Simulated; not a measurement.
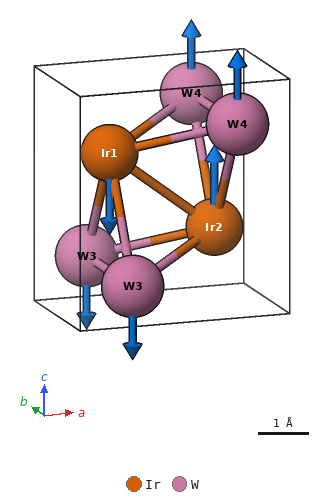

One vibrational mode of crystalline IrW at the zone centre. The blue arrows are the displacements of the atoms (eigenvector over the root of the mass), of arbitrary overall length and sign. A ball-and-stick model of the cell of the calculation, seen slightly off an axis.

All numbers below come from an electronic-structure code, DFT PBE, scalar-relativistic, plane waves, PAW. (plane-wave cutoff 420 eV; k-point mesh 10 × 16 × 10; occupations fermi dirac; smearing width 0.15 eV; no spin polarisation)

The frequencies depend somewhat on the k-mesh and the smearing.

> What mode is this, and where does it lie in the spectrum?

This is the A_g mode at 151 cm⁻¹, optical level 5 of 9, counted from below, Raman-active by symmetry. All motion is along c; atoms of one kind move against one another, with no net shift of any sublattice; the kinetic energy is shared as Ir 61 %, W 39 %.

Time and hardware: a run of the PBE phonon calculation behind this took 5.7 min of wall time on one thread of AMD EPYC 9R45 (Zen 5), with a peak memory of 1.8 GiB. The host was shared, so the time is rough. The program was a development build.
